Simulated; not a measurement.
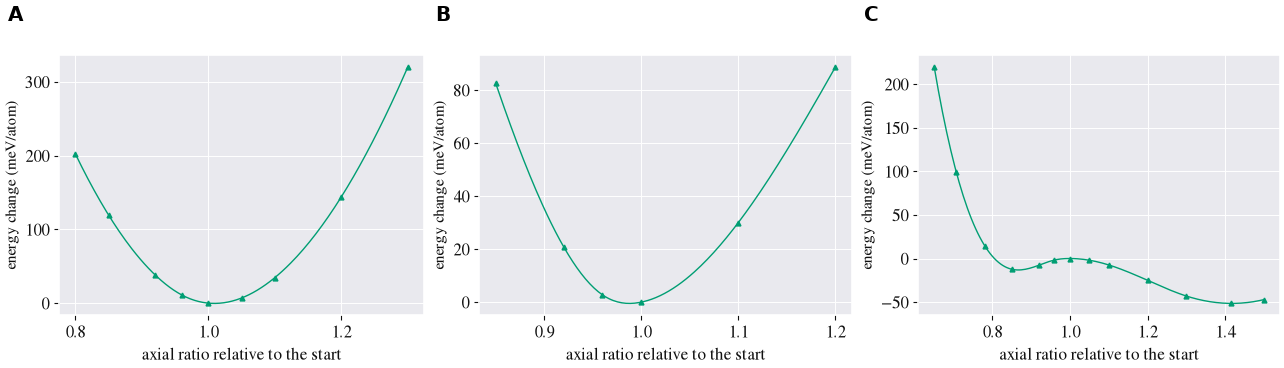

Each panel shows the energy change against relative axial ratio for one of these solids: Cu, P6_3/mmc (No. 194), 11.4 Å³/atom, path axial; GaAs, Pmm2 (No. 25), 19.9 Å³/atom, path axial; Ti, Im-3m (No. 229), 17.7 Å³/atom, path tetragonal.

Calculation: deformation of a crystal at fixed volume, lengths along the axis scaled against those across it, fractional coordinates fixed, by plane-wave density functional theory with PAW datasets, free energies less that of the undisturbed cell, pressure positive in compression; scalar-relativistic. Level: PBE, no spin polarisation.

Q: Match the panels to the solids.

A: A is Cu (energy change from 0 meV/atom to 320 meV/atom); B is GaAs (energy change from 0.00 meV/atom to 88.71 meV/atom); C is Ti (energy change from −51 meV/atom to 220 meV/atom).

For Cu, limits of the calculation: reference crystal is not relaxed; the atomic fractions, and in a volume scan the shape, are frozen while scaling, which makes layered, chain and framework solids too stiff.

For GaAs, limits of the calculation: reference crystal is not relaxed; the atomic fractions, and in a volume scan the shape, are frozen while scaling, which makes layered, chain and framework solids too stiff.

For Ti, limits of the calculation: coarse k mesh; reference crystal is not relaxed.

Cost: 28 of the runs behind this (PBE single point) took 1.3 to 61 s of wall time each (median 8.8 s), on one thread of AMD EPYC (Zen 3) or Intel Xeon at 2.7 GHz. Launch command: `dft run input.yaml --threads 1 --pin off --max-ram 2560MiB --backend cpu --events-out ev --progress --plain --runs-dir out`. The hosts were shared, so the times are rough. The program was a development build.
